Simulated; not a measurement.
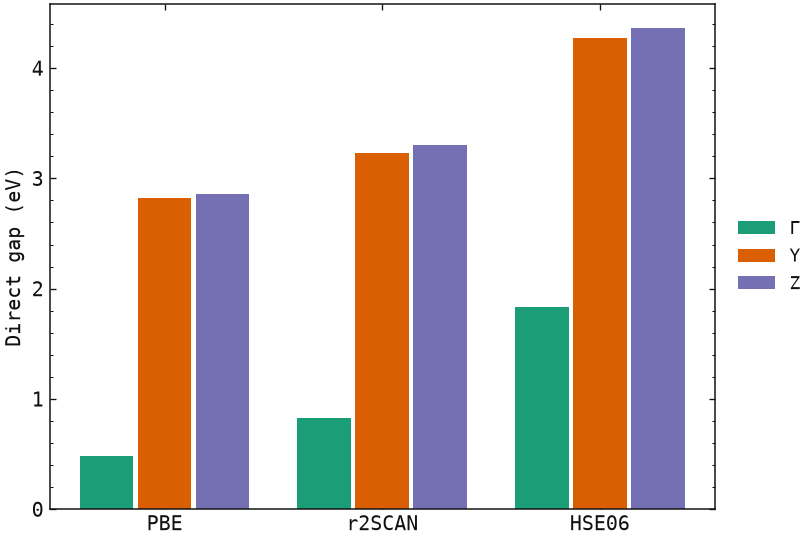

Direct gap at each named k point, by several methods on one cell of ZnGaNO, space group Pmc2_1 (No. 26), 8 atoms in the cell, relaxed with r2SCAN; a = 3.23 Å, b = 5.54 Å, c = 5.23 Å, α = 90.00°, β = 90.00°, γ = 90.00°. All runs are without spin-orbit coupling and carry no moments. In reduced coordinates of the cell that was run, Y is (0, 0, −0.5) and Z is (0, −0.5, 0). The cell is at 6 GPa in PBE. In some of the methods the smallest gap is indirect or lies off these points.

```csv
method,program,Γ (eV),Y (eV),Z (eV)
PBE,unnamed code,0.48,2.82,2.86
r2SCAN,unnamed code,0.83,3.23,3.30
HSE06,unnamed code,1.83,4.27,4.36
```

One method is left out: PBE0. Predict its row. It was run as: PBE0, built-in PAW set, 4×4×4 k mesh, 420 eV cutoff, fixed occupations.

Answer. PBE0 keeps the long-range exact exchange that HSE06 screens off, so it lies above HSE06, here by 0.70 eV at Γ. PBE0 gives 2.53 eV at Γ, 5.01 eV at Y and 5.11 eV at Z, which is +2.05 eV from PBE at Γ.

Does PBE0 open these direct gaps by one amount over PBE?

Answer. The shifts are +2.05 eV at Γ, +2.19 eV at Y and +2.25 eV at Z, and at points that aren't plotted +2.27 eV (T), +2.46 eV (X), +2.27 eV (S), +2.27 eV (U) and +2.18 eV (R): over the named points that both runs hold, a spread of 0.41 eV on a mean of 2.24 eV, so one shift describes them only roughly.

How do the methods rank at Γ?

Answer. From low to high: PBE 0.48, r2SCAN 0.83, HSE06 1.83, PBE0 2.53 eV.

Settings. PBE: built-in PAW set, 8×6×6 k mesh, 420 eV cutoff, Fermi-Dirac smearing of 0.02 eV. r2SCAN: built-in PAW set, 8×6×6 k mesh, 500 eV cutoff, fixed occupations. HSE06: built-in PAW set, 4×4×4 k mesh, 420 eV cutoff, fixed occupations.

The cell comes from a database of computed structures, and whether it is the stable form of this composition wasn't checked. r2SCAN, HSE06 and PBE0: the PAW data sets were made with another functional. LDA, GGA and most meta-GGA functionals understate gaps. HSE06 and PBE0: the k mesh is coarse, so the values aren't converged, least of all with exact exchange. Over all k points computed the smallest gap is 0.45 eV in PBE, 0.80 eV in r2SCAN and 2.50 eV in PBE0. In reduced coordinates of the cell that was run, T is (0, −0.5, −0.5), X is (−0.5, 0, 0), S is (−0.5, 0, −0.5), U is (−0.5, −0.5, 0) and R is (−0.5, −0.5, −0.5).

Wall times with 8 atoms in the input: PBE band structure, 26 s; r2SCAN single point, 40 s; HSE06 single point, 5 min; PBE0 single point, 5.3 min. They ran on 4 threads of Intel Xeon at 2.5 GHz (Skylake/Cascade Lake). Launch command: `dft run input.yaml --threads 4 --pin off --max-ram 5529MiB --backend cpu --events-out ev --progress --plain --runs-dir out`. This isn't a like-for-like benchmark. The hosts were shared with other jobs. The program was a development build.
